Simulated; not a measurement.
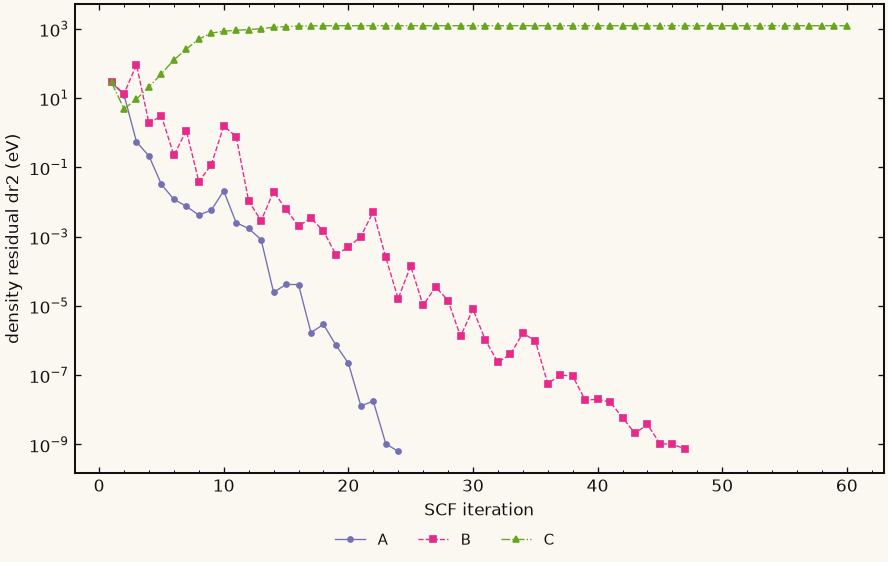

Several SCF runs on one cell, each with SCF settings of its own.
The run: Mo3P (I-42m, 16 atoms in the cell), by DFT, PBE+U, PAW, plane waves, scalar-relativistic; cutoff 420 eV, 3×3×2 k-mesh, Fermi–Dirac smearing of 0.02 eV, collinear spins, U = 1.1 eV on Mo d.

A: default SCF settings
B: MSR1 mixing, preconditioner none
C: linear mixing, beta 1.0, Kerker

How did each run end?

Run A converged in 24 iterations. Run B converged in 47 iterations. Run C stopped unconverged after 60 (the residual grew by about 2 orders of magnitude and ended in a two-step oscillation of the energy, not drawn).

Which is quickest by iteration count?

Run A (default SCF settings), with 24 against 47 for the next.

The converged runs agree in energy within 1 meV per atom.

Timing: 3 timed runs behind this (inputs of 16 atoms; 1 unconverged or failed) lasted 89 s to 4.6 min of wall time each, on 2 threads of Arm Neoverse V1. The hosts were shared with other jobs. The program was a development build.
